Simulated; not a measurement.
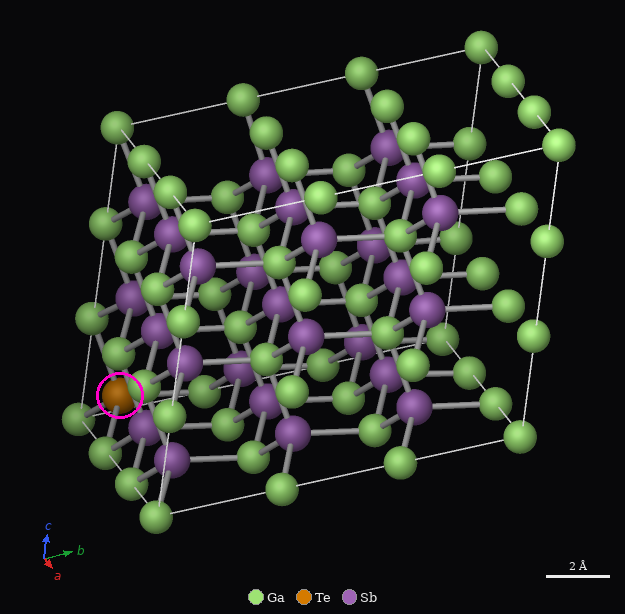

The crystal in a ball-and-stick representation, seen slightly off an axis. The edges of the simulation cell are marked.

The composition is Ga₂₇Sb₂₆Te.

> What are the neighbours of Sb?

Four Ga in a tetrahedral arrangement at about 2.6 Å.

> Give the element and the coordination of the marked atom.

It is the only tellurium atom in the cell, bonded to four Ga in a tetrahedral arrangement at about 2.7 Å.

> What is the topology of the bonding, in broad terms?

The bonds build a three-dimensional framework.

The structure was taken from a structure as deposited in the Crystallography Open Database, repeated into a supercell with a point defect put in. The atoms were relaxed in a fixed cell with DFT, PBE, plane-wave PAW, scalar-relativistic.

The run behind this (54 atoms in its input) needed 5.5 min of wall time on 4 threads of Arm Neoverse V2, with a peak memory of 4.8 GiB. The host was shared, so the time is rough. The program was a development build.
